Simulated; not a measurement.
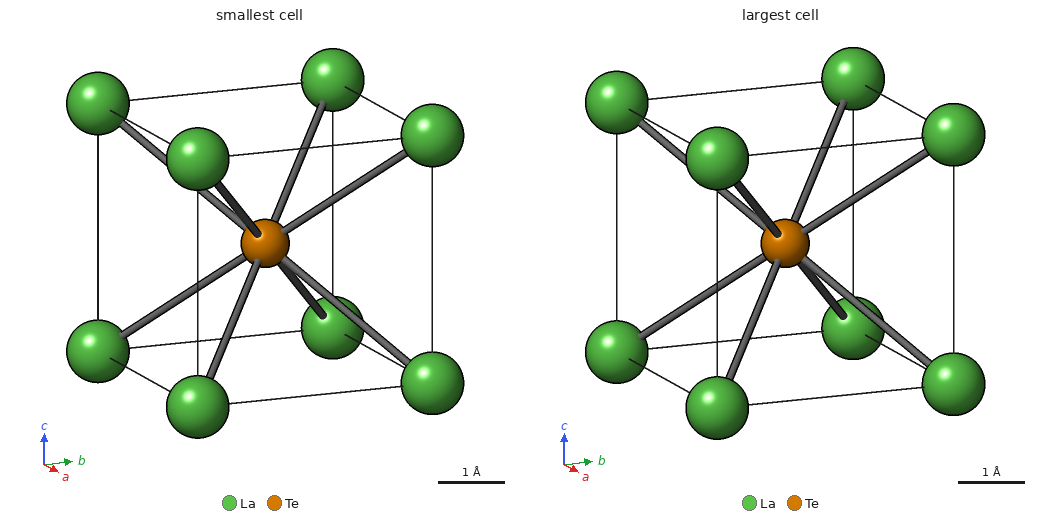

LaTe, caesium chloride (CsCl, B2) type, space group Pm-3m (No. 221), relaxed (cell and atoms, zero pressure) with five choices of dispersion term on top of r2SCAN; the smallest and the largest of the relaxed conventional cells are drawn to one scale (sticks follow a distance rule). The start was a structure listed in the Materials Project. It needn't be the stable form of this composition.

Alike in all runs: unnamed code; functional r2SCAN; potentials built-in PAW; cutoff 500 eV; k mesh 7 × 7 × 7 on the run's cell of 2 atoms; occupations fermi-dirac, width 0.05 eV; no spin polarisation; no spin-orbit coupling. All runs are metallic.

```tsv
level	volume (Å³/atom)	a (Å)
none	?	?
rVV10	30.25	3.926
D4	30.40	3.932
D3(BJ)-ATM	30.27	3.927
D3(BJ)	30.13	3.920
```

Q: Fill in the row of none.

A: Volume 30.77 Å³/atom; a 3.948 Å. That is the largest volume of all.

Q: Order the levels by the relaxed volume, smallest first.

A: D3(BJ) (30.13 Å³/atom), rVV10 (30.25 Å³/atom), D3(BJ)-ATM (30.27 Å³/atom), D4 (30.40 Å³/atom), none (30.77 Å³/atom). Rows within a few tenths of a per cent can't be told apart.

Caveat: the magnetic or orbital state may not be the lowest; the plane-wave basis is chosen anew once the cell has moved, so the energies of steps on either side of that aren't comparable; the potentials were made with another functional, which shifts all volumes alike; pairwise dispersion terms can overbind metals strongly.

Time and hardware: 5 timed runs behind this (inputs of 2 atoms) took 9.3 to 17 s of wall time each (median 9.8 s), on 2 threads of Arm Neoverse V1. For example: r2SCAN+D4 cell relaxation, 9.3 s; r2SCAN+D3(BJ) cell relaxation, 9.4 s; r2SCAN cell relaxation, 9.8 s. This isn't a like-for-like benchmark. The hosts were shared, and the program was a development build.
